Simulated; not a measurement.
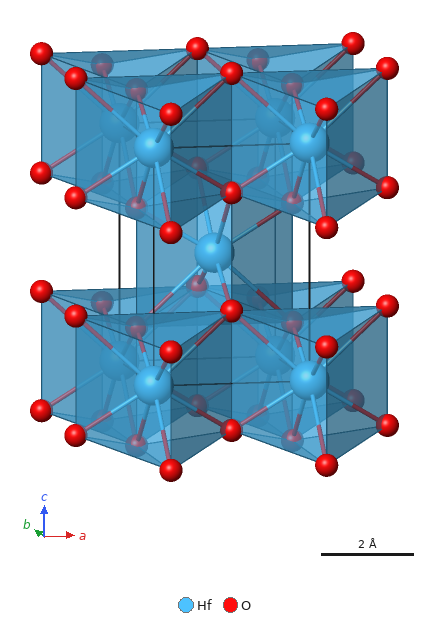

*The structure as given in the input (polyhedral view of the cell of the calculation, seen slightly off an axis; polyhedra are completed across the faces of the cell).*

## Geometry relaxation of HfO₂ (part 1 of 2)

HfO₂ (Pmmn, 6 atoms in the cell), computed with DFT, r2SCAN, plane waves, PAW, no spin polarisation.

The structure derives from a Materials Project entry. Some settings of this run were made unusual or wrong on purpose.

## Input file
```yaml
crystal:
  lattice:
    - [3.4695196022, 0.0, 0.0]
    - [0.0, 3.6036505147, 0.0]
    - [0.0, 0.0, 5.2416940084]
  atoms:
    - { symbol: Hf, position: [0.5, 0.5, 0.4980141737] }
    - { symbol: Hf, position: [0.0, 0.0, 0.0019858263] }
    - { symbol: O, position: [0.0, 0.5, 0.6973752512] }
    - { symbol: O, position: [0.5, 0.0, 0.8026247488] }
    - { symbol: O, position: [0.5, 0.0, 0.3046245502] }
    - { symbol: O, position: [0.0, 0.5, 0.1953754498] }
basis:
  ecutwfc: 500
kpoints:
  mp_grid: { grid: [6, 6, 6] }
hamiltonian:
  xc: r2scan
scf:
  occupations: { method: gaussian, width: 0.02 }
  max_iter: 60
output:
  forces: true
  eigenvalues: true
  stress: true
relax:
  adjacent_minimum: "off"
  f_tol: 0.008
  max_steps: 40
  cell: { stress_tol: 0.015, fix: [a, angles] }
  max_displacement: 5.0
```

Run on 1 thread of Intel Xeon @ 2.50GHz (Skylake/Cascade Lake), 32 GiB of memory available, shared host.

Run as:
```bash
dft run input.yaml --threads 1 --pin off --max-ram 2560MiB --backend cpu --events-out ev --progress --plain --runs-dir out
```

## Output
```
The last accepted step is kept in [file] (removed where the run ends without a failure and the disk answers)
Engine: dft, x86_64-unknown-linux-gnu
Pseudopotentials: kind: paw
Pseudopotential: Hf, paw, valence charge 26, recommended cutoff 500 eV (meta_gga), Hf.paw
Pseudopotential: O, paw, valence charge 6, recommended cutoff 500 eV (meta_gga), O.paw
Functional definition: r2SCAN
  parameter k0 = 0.174
  parameter k1 = 0.065
  parameter a1 = 4.9479
  exchange = r2scan_x(k0 = k0, k1 = k1, a1 = a1)
  correlation = r2scan_c
Crystal: 6 atoms, lattice volume = 65.537 Å³
Basis set: ecut = 500 eV, 1663 PW (Γ), exchange–correlation on 108×108×160 points (64 copies of the dense FFT grid, shifted against one another)
Bands: 46, of which v1, the nominal top of the filled ones, is band 38 counted from 1 (37 counted from 0)
Symmetry: 8 space group operations
Space group: Pmmn (ITA 59), of the structure as read, at distance tolerance 4.0e-5 Å
k-points: 64 of 216
Non-local potential: Hf, projectors of the file, l = 0: 3, l = 1: 2, l = 2: 2, l = 3: 3
Non-local potential: O, projectors of the file, l = 0: 2, l = 1: 2, l = 2: 1
PAW form: soft (Blöchl's): semilocal exchange-correlation on the pseudo side does not see the compensation charge
PAW frozen core: Hf, regenerated for the run's functional (the file was generated under x = pbe(κ = 0.804, μ = 0.2195149727645171), c = pbe(β = 0.06672455060314922))
PAW frozen core: O, regenerated for the run's functional (the file was generated under x = pbe(κ = 0.804, μ = 0.2195149727645171), c = pbe(β = 0.06672455060314922))
PAW one-centre angular grid: Hf, 974 points (default); XC on 160 Gauss nodes
PAW one-centre angular grid: O, 302 points (default); XC on 160 Gauss nodes
Initial density: superposition of atomic densities (neutral atoms: chi_scale 0, normalization atom), corrected by the library's trained network
Initial wavefunctions: pseudopotential atomic-orbital guess
Functional: x = r2scan, c = r2scan; τ floored in thin density (d = 2e-4 eV/Å³)
SCF iter   1: F=—  HF=-33752.406368 eV  |F-HF|=—  |Δ(HF+E_count)|=         —  Δρ=1.08e-2  dr2=6.04e-2  dr2_τ=4.38e-1  ethr=1.77e-3  ⟨swp⟩=6.1  Hψ=9556  notcnv=0
preconditioner: auto → Resta (q_TF=auto, 2.796 Å⁻¹)  ε∞=5.0  [insulator: Δε(μ)=5.403 eV  Ē_g=19.392 eV  σ=0.020 eV  W_gap=1.00  n_scr=28 (ndim 8)  ℏωp=38.9 eV  f_vac=0.057  D(μ)=0.00/eV (n_scr^D=0)  ε∞_Penn≈5.0]
SCF iter   2: F=—  HF=-33752.521864 eV  |F-HF|=—  |Δ(HF+E_count)|=   1.15e-1  Δρ=5.81e-3  dr2=1.68e-2  dr2_τ=2.43e-3  ethr=7.95e-5  ⟨swp⟩=2.1  Hψ=6193  notcnv=0  defer=222
SCF iter   3: F=—  HF=-33752.520476 eV  |F-HF|=—  |Δ(HF+E_count)|=   1.39e-3  Δρ=3.52e-3  dr2=3.33e-3  dr2_τ=7.97e-4  ethr=2.21e-5  ⟨swp⟩=2.0  Hψ=4676  notcnv=0  defer=222
SCF iter   4: F=—  HF=-33752.520631 eV  |F-HF|=—  |Δ(HF+E_count)|=   1.55e-4  Δρ=9.76e-4  dr2=3.58e-4  dr2_τ=6.58e-5  ethr=4.39e-6  ⟨swp⟩=2.0  Hψ=3616  notcnv=0  defer=222
SCF iter   5: F=—  HF=-33752.520666 eV  |F-HF|=—  |Δ(HF+E_count)|=   3.48e-5  Δρ=1.67e-4  dr2=1.00e-5  dr2_τ=1.72e-6  ethr=4.71e-7  ⟨swp⟩=2.0  Hψ=4803  notcnv=0  defer=222
SCF iter   6: F=—  HF=-33752.520666 eV  |F-HF|=—  |Δ(HF+E_count)|=   4.52e-8  Δρ=2.68e-5  dr2=4.84e-7  dr2_τ=7.79e-8  ethr=1.32e-8  ⟨swp⟩=2.0  Hψ=4878  notcnv=0  defer=222
SCF iter   7: F=-33752.520666 eV  HF=-33752.520666 eV  |F-HF|=3.47e-8  |Δ(HF+E_count)|=   3.19e-8  Δρ=1.21e-5  dr2=8.39e-8  dr2_τ=1.17e-8  ethr=1.32e-10  ⟨swp⟩=9.5  Hψ=13110  notcnv=0
SCF 1 converged in 7 iterations: F = -33752.520666 eV  dr2 = 8.39e-8
  greatest PAW one-centre occupation: 0.999 electrons in one spin orbital (limit 2), on the Hf atom at site 1 (counted from 0), in its partial waves of l = 3
relax step   1: F+E_penalty+E_count = -33752.52066598 eV  Δ(F+E_penalty+E_count) = +0.000e0 eV  max|allowed force component| = 3.083e-1 eV/Å  Δτ_max = 0.0000 Å  P = +4.786 GPa  Ω = 65.537 Å³  fix = [a, alpha, beta, gamma]  reactions: a +11.189 GPa  (7 SCF iters, dr2 threshold 1.00e-7 eV, accepted)
Crystal: 6 atoms, lattice volume = 65.949 Å³
Basis set: ecut = 500 eV, 1667 PW (Γ), exchange–correlation on 108×108×160 points (64 copies of the dense FFT grid, shifted against one another)
Initial density: handed on by an earlier stage of this run
Initial wavefunctions: those handed on with the density
iter 1 solved again at ethr=8.07e-6 eV; its pass at ethr=3.10e-3 eV (dr2=6.13e-3 eV) is discarded
SCF iter   1: F=—  HF=-33752.508489 eV  |F-HF|=—  |Δ(HF+E_count)|=         —  Δρ=4.38e-3  dr2=6.13e-3  dr2_τ=8.64e-2  ethr=8.07e-6  ⟨swp⟩=1.8  Hψ=14304  notcnv=0
preconditioner: auto → Resta (q_TF=auto, 2.794 Å⁻¹)  ε∞=5.1  [insulator: Δε(μ)=5.122 eV  Ē_g=19.161 eV  σ=0.020 eV  W_gap=1.00  n_scr=28 (ndim 8)  ℏωp=38.8 eV  f_vac=0.063  D(μ)=0.00/eV (n_scr^D=0)  ε∞_Penn≈5.1]
SCF iter   2: F=—  HF=-33752.525140 eV  |F-HF|=—  |Δ(HF+E_count)|=   1.67e-2  Δρ=2.21e-3  dr2=1.31e-3  dr2_τ=1.87e-4  ethr=8.07e-6  ⟨swp⟩=2.1  Hψ=5900  notcnv=0
SCF iter   3: F=—  HF=-33752.525078 eV  |F-HF|=—  |Δ(HF+E_count)|=   6.19e-5  Δρ=5.40e-4  dr2=1.14e-4  dr2_τ=1.70e-5  ethr=1.73e-6  ⟨swp⟩=2.3  Hψ=5656  notcnv=0
SCF iter   4: F=—  HF=-33752.525107 eV  |F-HF|=—  |Δ(HF+E_count)|=   2.85e-5  Δρ=2.25e-4  dr2=1.98e-5  dr2_τ=5.17e-6  ethr=1.50e-7  ⟨swp⟩=2.0  Hψ=5367  notcnv=0
SCF iter   5: F=—  HF=-33752.525112 eV  |F-HF|=—  |Δ(HF+E_count)|=   4.99e-6  Δρ=7.19e-5  dr2=2.94e-6  dr2_τ=2.88e-7  ethr=2.61e-8  ⟨swp⟩=2.0  Hψ=4670  notcnv=0
SCF iter   6: F=—  HF=-33752.525112 eV  |F-HF|=—  |Δ(HF+E_count)|=   5.86e-7  Δρ=3.83e-5  dr2=6.67e-7  dr2_τ=9.96e-8  ethr=7.89e-10  ⟨swp⟩=6.4  Hψ=12978  notcnv=0
SCF iter   7: F=-33752.525112 eV  HF=-33752.525112 eV  |F-HF|=1.16e-8  |Δ(HF+E_count)|=   3.34e-8  Δρ=1.06e-5  dr2=7.20e-8  dr2_τ=5.30e-9  ethr=7.89e-10  ⟨swp⟩=4.8  Hψ=11396  notcnv=0
SCF 2 converged in 7 iterations: F = -33752.525112 eV  dr2 = 7.20e-8
relax step   2: F+E_penalty+E_count = -33752.52511224 eV  Δ(F+E_penalty+E_count) = -4.446e-3 eV  max|allowed force component| = 2.493e-1 eV/Å  Δτ_max = 0.0211 Å  P = +2.869 GPa  Ω = 65.949 Å³  energy of the carried Pulay correction = -2.313e-4 eV  fix = [a, alpha, beta, gamma]  reactions: a +6.606 GPa  (7 SCF iters, dr2 threshold 6.00e-7 eV, accepted)
Crystal: 6 atoms, lattice volume = 66.147 Å³
Basis set: ecut = 500 eV, 1683 PW (Γ), exchange–correlation on 108×108×160 points (64 copies of the dense FFT grid, shifted against one another)
iter 1 solved again at ethr=7.49e-7 eV; its pass at ethr=3.10e-3 eV (dr2=5.69e-4 eV) is discarded
SCF iter   1: F=—  HF=-33752.528875 eV  |F-HF|=—  |Δ(HF+E_count)|=         —  Δρ=1.44e-3  dr2=5.15e-4  dr2_τ=2.12e-2  ethr=7.49e-7  ⟨swp⟩=2.8  Hψ=13797  notcnv=0
preconditioner: auto → Resta (q_TF=auto, 2.792 Å⁻¹)  ε∞=5.1  [insulator: Δε(μ)=5.154 eV  Ē_g=19.158 eV  σ=0.020 eV  W_gap=1.00  n_scr=28 (ndim 8)  ℏωp=38.7 eV  f_vac=0.063  D(μ)=0.00/eV (n_scr^D=0)  ε∞_Penn≈5.1]
SCF iter   2: F=—  HF=-33752.532745 eV  |F-HF|=—  |Δ(HF+E_count)|=   3.87e-3  Δρ=7.81e-4  dr2=1.75e-4  dr2_τ=2.21e-5  ethr=6.78e-7  ⟨swp⟩=2.0  Hψ=5888  notcnv=0
SCF iter   3: F=—  HF=-33752.532781 eV  |F-HF|=—  |Δ(HF+E_count)|=   3.56e-5  Δρ=2.35e-4  dr2=2.53e-5  dr2_τ=5.10e-6  ethr=2.30e-7  ⟨swp⟩=2.0  Hψ=4864  notcnv=0
SCF iter   4: F=—  HF=-33752.532784 eV  |F-HF|=—  |Δ(HF+E_count)|=   3.24e-6  Δρ=9.32e-5  dr2=2.90e-6  dr2_τ=9.72e-7  ethr=3.32e-8  ⟨swp⟩=2.0  Hψ=5208  notcnv=0
SCF iter   5: F=—  HF=-33752.532786 eV  |F-HF|=—  |Δ(HF+E_count)|=   2.21e-6  Δρ=5.16e-5  dr2=7.86e-7  dr2_τ=1.09e-7  ethr=7.89e-10  ⟨swp⟩=5.6  Hψ=12253  notcnv=0
SCF iter   6: F=-33752.532786 eV  HF=-33752.532787 eV  |F-HF|=1.05e-7  |Δ(HF+E_count)|=   6.49e-7  Δρ=2.49e-5  dr2=2.42e-7  dr2_τ=3.59e-8  ethr=7.89e-10  ⟨swp⟩=5.0  Hψ=12011  notcnv=0
SCF 3 converged in 6 iterations: F = -33752.532786 eV  dr2 = 2.42e-7
relax step   3: F+E_penalty+E_count = -33752.53278649 eV  Δ(F+E_penalty+E_count) = -7.674e-3 eV  max|allowed force component| = 3.196e-2 eV/Å  Δτ_max = 0.0130 Å  P = +2.227 GPa  Ω = 66.147 Å³  energy of the carried Pulay correction = -3.418e-4 eV  fix = [a, alpha, beta, gamma]  reactions: a +7.254 GPa  (6 SCF iters, dr2 threshold 6.00e-7 eV, accepted)
Crystal: 6 atoms, lattice volume = 66.057 Å³
Basis set: ecut = 500 eV, 1675 PW (Γ), exchange–correlation on 108×108×160 points (64 copies of the dense FFT grid, shifted against one another)
iter 1 solved again at ethr=6.07e-8 eV; its pass at ethr=3.10e-3 eV (dr2=4.61e-5 eV) is discarded
SCF iter   1: F=—  HF=-33752.532838 eV  |F-HF|=—  |Δ(HF+E_count)|=         —  Δρ=3.21e-4  dr2=3.89e-5  dr2_τ=3.48e-4  ethr=6.07e-8  ⟨swp⟩=2.3  Hψ=12819  notcnv=0
preconditioner: auto → Resta (q_TF=auto, 2.793 Å⁻¹)  ε∞=5.1  [insulator: Δε(μ)=5.163 eV  Ē_g=19.168 eV  σ=0.020 eV  W_gap=1.00  n_scr=28 (ndim 8)  ℏωp=38.8 eV  f_vac=0.062  D(μ)=0.00/eV (n_scr^D=0)  ε∞_Penn≈5.1]
SCF iter   2: F=—  HF=-33752.532982 eV  |F-HF|=—  |Δ(HF+E_count)|=   1.44e-4  Δρ=1.63e-4  dr2=1.04e-5  dr2_τ=1.08e-6  ethr=5.12e-8  ⟨swp⟩=2.0  Hψ=5376  notcnv=0
SCF iter   3: F=—  HF=-33752.532981 eV  |F-HF|=—  |Δ(HF+E_count)|=   9.87e-7  Δρ=4.88e-5  dr2=1.64e-6  dr2_τ=1.02e-7  ethr=1.37e-8  ⟨swp⟩=2.0  Hψ=4629  notcnv=0
SCF iter   4: F=-33752.532980 eV  HF=-33752.532980 eV  |F-HF|=8.64e-8  |Δ(HF+E_count)|=   5.22e-7  Δρ=2.08e-5  dr2=3.29e-7  dr2_τ=5.26e-8  ethr=7.86e-10  ⟨swp⟩=5.4  Hψ=12104  notcnv=0
SCF 4 converged in 4 iterations: F = -33752.532980 eV  dr2 = 3.29e-7
relax step   4: F+E_penalty+E_count = -33752.53298004 eV  Δ(F+E_penalty+E_count) = -1.935e-4 eV  max|allowed force component| = 9.611e-3 eV/Å  Δτ_max = 0.0009 Å  P = +2.551 GPa  Ω = 66.057 Å³  energy of the carried Pulay correction = -2.919e-4 eV  fix = [a, alpha, beta, gamma]  reactions: a +7.606 GPa  (4 SCF iters, dr2 threshold 5.98e-7 eV, accepted)
Crystal: 6 atoms, lattice volume = 65.951 Å³
iter 1 solved again at ethr=1.34e-6 eV; its pass at ethr=3.10e-3 eV (dr2=1.02e-3 eV) is discarded
SCF iter   1: F=—  HF=-33752.532417 eV  |F-HF|=—  |Δ(HF+E_count)|=         —  Δρ=1.69e-3  dr2=9.91e-4  dr2_τ=2.42e-2  ethr=1.34e-6  ⟨swp⟩=2.0  Hψ=11597  notcnv=0
preconditioner: auto → Resta (q_TF=auto, 2.794 Å⁻¹)  ε∞=5.1  [insulator: Δε(μ)=5.128 eV  Ē_g=19.164 eV  σ=0.020 eV  W_gap=1.00  n_scr=28 (ndim 8)  ℏωp=38.8 eV  f_vac=0.062  D(μ)=0.00/eV (n_scr^D=0)  ε∞_Penn≈5.1]
SCF iter   2: F=—  HF=-33752.532198 eV  |F-HF|=—  |Δ(HF+E_count)|=   2.19e-4  Δρ=9.07e-4  dr2=3.46e-4  dr2_τ=3.81e-5  ethr=1.30e-6  ⟨swp⟩=2.0  Hψ=5376  notcnv=0
SCF iter   3: F=—  HF=-33752.532203 eV  |F-HF|=—  |Δ(HF+E_count)|=   4.39e-6  Δρ=2.84e-4  dr2=3.56e-5  dr2_τ=9.24e-6  ethr=4.55e-7  ⟨swp⟩=2.6  Hψ=4961  notcnv=0
SCF iter   4: F=—  HF=-33752.532224 eV  |F-HF|=—  |Δ(HF+E_count)|=   2.12e-5  Δρ=1.04e-4  dr2=3.82e-6  dr2_τ=7.70e-7  ethr=4.69e-8  ⟨swp⟩=2.0  Hψ=5248  notcnv=0
SCF iter   5: F=—  HF=-33752.532222 eV  |F-HF|=—  |Δ(HF+E_count)|=   1.95e-6  Δρ=6.28e-5  dr2=1.32e-6  dr2_τ=1.79e-7  ethr=5.03e-9  ⟨swp⟩=2.0  Hψ=4746  notcnv=0
SCF iter   6: F=—  HF=-33752.532223 eV  |F-HF|=—  |Δ(HF+E_count)|=   1.35e-6  Δρ=2.50e-5  dr2=2.25e-7  dr2_τ=5.56e-8  ethr=1.73e-9  ⟨swp⟩=2.0  Hψ=4948  notcnv=0
SCF iter   7: F=—  HF=-33752.532223 eV  |F-HF|=—  |Δ(HF+E_count)|=   7.19e-9  Δρ=1.07e-5  dr2=2.96e-8  dr2_τ=3.96e-9  ethr=2.97e-10  ⟨swp⟩=2.0  Hψ=4800  notcnv=0
SCF iter   8: F=-33752.532223 eV  HF=-33752.532223 eV  |F-HF|=3.78e-10  |Δ(HF+E_count)|=   2.59e-8  Δρ=3.17e-6  dr2=2.94e-9  dr2_τ=4.17e-10  ethr=7.60e-12  ⟨swp⟩=4.8  Hψ=11068  notcnv=0
the search or the solves at the SCF's close seem to have found levels that the self-consistency loop had missed (the run counts 1). By its estimate they hold under 1e-12 electrons; where the run keeps them, the occupations were computed again with them
SCF 5 converged in 8 iterations: F = -33752.532223 eV  dr2 = 2.94e-9
relax step   5: F+E_penalty+E_count = -33752.53222329 eV  Δ(F+E_penalty+E_count) = +7.568e-4 eV  max|allowed force component| = 5.373e-2 eV/Å  Δτ_max = 0.0119 Å  P = +2.304 GPa  Ω = 65.951 Å³  energy of the carried Pulay correction = -2.324e-4 eV  fix = [a, alpha, beta, gamma]  (8 SCF iters, dr2 threshold 5.77e-9 eV, rejected (line search))
Crystal: 6 atoms, lattice volume = 66.039 Å³
iter 1 solved again at ethr=1.01e-6 eV; its pass at ethr=3.10e-3 eV (dr2=7.66e-4 eV) is discarded
SCF iter   1: F=—  HF=-33752.532523 eV  |F-HF|=—  |Δ(HF+E_count)|=         —  Δρ=1.47e-3  dr2=7.41e-4  dr2_τ=1.81e-2  ethr=1.01e-6  ⟨swp⟩=2.0  Hψ=11469  notcnv=0
preconditioner: auto → Resta (q_TF=auto, 2.793 Å⁻¹)  ε∞=5.1  [insulator: Δε(μ)=5.151 eV  Ē_g=19.166 eV  σ=0.020 eV  W_gap=1.00  n_scr=28 (ndim 8)  ℏωp=38.8 eV  f_vac=0.062  D(μ)=0.00/eV (n_scr^D=0)  ε∞_Penn≈5.1]
SCF iter   2: F=—  HF=-33752.532990 eV  |F-HF|=—  |Δ(HF+E_count)|=   4.67e-4  Δρ=7.75e-4  dr2=2.56e-4  dr2_τ=2.76e-5  ethr=9.76e-7  ⟨swp⟩=2.0  Hψ=5376  notcnv=0
SCF iter   3: F=—  HF=-33752.532992 eV  |F-HF|=—  |Δ(HF+E_count)|=   1.66e-6  Δρ=2.28e-4  dr2=2.13e-5  dr2_τ=5.90e-6  ethr=3.36e-7  ⟨swp⟩=2.5  Hψ=5027  notcnv=0
SCF iter   4: F=—  HF=-33752.533009 eV  |F-HF|=—  |Δ(HF+E_count)|=   1.77e-5  Δρ=9.00e-5  dr2=2.76e-6  dr2_τ=5.08e-7  ethr=2.80e-8  ⟨swp⟩=2.0  Hψ=5248  notcnv=0
SCF iter   5: F=—  HF=-33752.533010 eV  |F-HF|=—  |Δ(HF+E_count)|=   6.07e-7  Δρ=5.34e-5  dr2=9.15e-7  dr2_τ=1.27e-7  ethr=3.63e-9  ⟨swp⟩=2.1  Hψ=4882  notcnv=0
SCF iter   6: F=—  HF=-33752.533011 eV  |F-HF|=—  |Δ(HF+E_count)|=   9.37e-7  Δρ=2.15e-5  dr2=1.58e-7  dr2_τ=3.26e-8  ethr=1.20e-9  ⟨swp⟩=2.0  Hψ=4976  notcnv=0
SCF iter   7: F=—  HF=-33752.533011 eV  |F-HF|=—  |Δ(HF+E_count)|=   1.50e-8  Δρ=8.49e-6  dr2=1.88e-8  dr2_τ=2.30e-9  ethr=2.08e-10  ⟨swp⟩=2.0  Hψ=4791  notcnv=0
SCF iter   8: F=—  HF=-33752.533011 eV  |F-HF|=—  |Δ(HF+E_count)|=   1.40e-8  Δρ=2.69e-6  dr2=2.22e-9  dr2_τ=3.41e-10  ethr=2.48e-11  ⟨swp⟩=2.0  Hψ=5219  notcnv=0
SCF iter   9: F=—  HF=-33752.533011 eV  |F-HF|=—  |Δ(HF+E_count)|=  9.39e-10  Δρ=9.08e-7  dr2=2.49e-10  dr2_τ=3.75e-11  ethr=2.92e-12  ⟨swp⟩=2.0  Hψ=4852  notcnv=0
SCF iter  10: F=—  HF=-33752.533011 eV  |F-HF|=—  |Δ(HF+E_count)|=    0.00e0  Δρ=2.14e-7  dr2=1.60e-11  dr2_τ=2.41e-12  ethr=1.00e-12  ⟨swp⟩=2.0  Hψ=3663  notcnv=0
SCF iter  11: F=-33752.533011 eV  HF=-33752.533011 eV  |F-HF|=7.28e-12  |Δ(HF+E_count)|=  2.18e-11  Δρ=3.57e-8  dr2=7.01e-13  dr2_τ=3.39e-14  ethr=1.00e-12  ⟨swp⟩=5.1  Hψ=12916  notcnv=0
SCF 6 converged in 11 iterations: F = -33752.533011 eV  dr2 = 7.01e-13
relax step   6: F+E_penalty+E_count = -33752.53301079 eV  Δ(F+E_penalty+E_count) = -3.075e-5 eV  max|allowed force component| = 3.615e-3 eV/Å  Δτ_max = 0.0018 Å  P = +2.527 GPa  Ω = 66.039 Å³  energy of the carried Pulay correction = -2.817e-4 eV  fix = [a, alpha, beta, gamma]  reactions: a +7.558 GPa  (11 SCF iters, accepted)
Crystal: 6 atoms, lattice volume = 66.041 Å³
iter 1 solved again at ethr=2.34e-10 eV; its pass at ethr=3.10e-3 eV (dr2=1.78e-7 eV) is discarded
```
